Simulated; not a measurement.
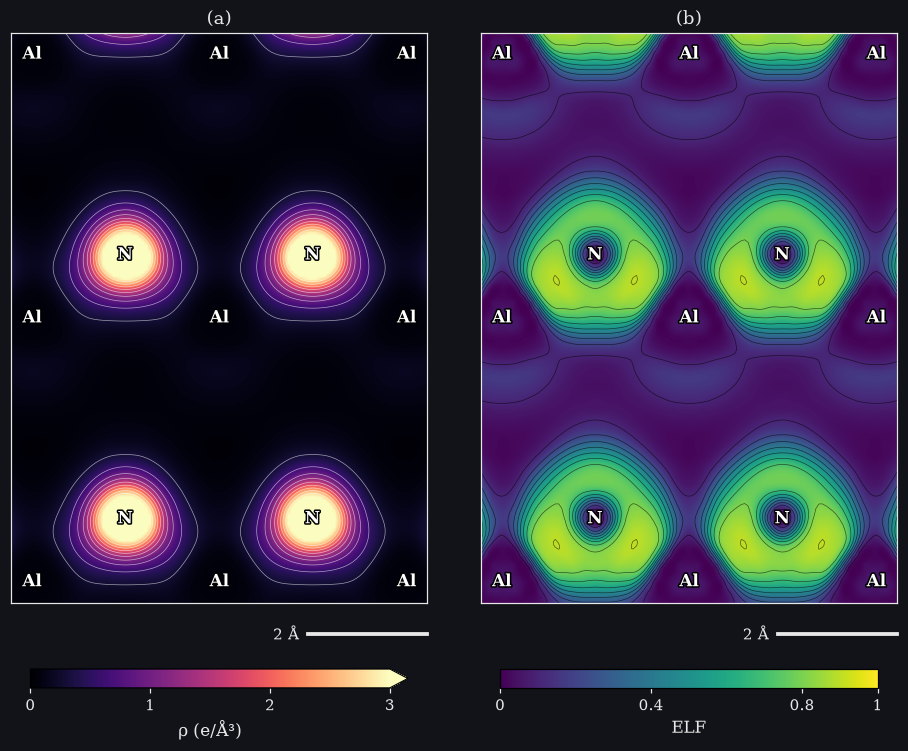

The picture shows: AlGaN₂. (a) valence pseudo-density; (b) electron localisation function on the (100) plane of the conventional cell.

Space group P-4m2; a structure from a database of computed crystals, not necessarily the ambient phase; computed pressure about −5 GPa in this cell.

The calculation used Kohn-Sham DFT of a periodic cell, LDA, built-in PAW.

Input

```
crystal:
  lattice:
    - [3.1408770487, 0.0, 0.0]
    - [0.0, 3.1408770487, 0.0]
    - [0.0, 0.0, 4.42383794]
  atoms:
    - { symbol: Ga, position: [0.0, 0.0, 0.0] }
    - { symbol: Al, position: [0.5, 0.5, 0.5] }
    - { symbol: "N", position: [0.0, 0.5, 0.26173519] }
    - { symbol: "N", position: [0.5, 0.0, 0.73826481] }
hamiltonian:
  xc: lda
  pseudopotentials: { kind: paw }
kpoints:
  mp_grid: { grid: [9, 9, 6] }
  band_path:
    path:
      - [[0.0, 0.0, 0.0], [0.0, 0.5, 0.0], [0.5, 0.5, 0.0], [0.0, 0.0, 0.0], [0.0, 0.0, 0.5], [0.0, 0.5, 0.5], [0.5, 0.5, 0.5], [0.0, 0.0, 0.5]]
      - [[0.0, 0.5, 0.0], [0.0, 0.5, 0.5]]
      - [[0.5, 0.5, 0.0], [0.5, 0.5, 0.5]]
    npoints: 14
scf:
  occupations: { method: fermi_dirac, width: 0.05 }
  n_extra_bands: 10
output:
  forces: true
  stress: true
  eigenvalues: true
  fatbands: true
  write_density: true
  write_potential: true
  elf: true
  volumetric_format: npy
```

Run with:

```sh
dft run input.yaml --threads 2 --pin off --max-ram 5632MiB --backend cpu --events-out ev --progress --plain --runs-dir out
```

Below, planes, directions and counts refer to the conventional cell (a = 3.14 Å, b = 3.14 Å, c = 4.42 Å, α = 90.00°, β = 90.00°, γ = 90.00°).

Question: What does the map show?

Answer:
- The section cuts through Al and N sites.
- Al–N (1.89 Å): ρ at the midpoint is about 0.69 e/Å³; the ELF peaks at about 0.90 between the atoms: a shared but strongly polarised pair.
- Between the atoms the lowest density in this plane is 0.04 e/Å³.

Question: Does the calculation give a band gap?

Answer: It is gapped, with a Kohn–Sham gap of 2.9 eV on the k-point mesh, an upper bound to the gap of this method.

The LDA band structure behind this (4 atoms in its input) took 9.8 s of wall time on 2 threads of Arm Neoverse V1, with a peak memory of 0.37 GiB. The host was shared, so the time is rough. The program was a development build.
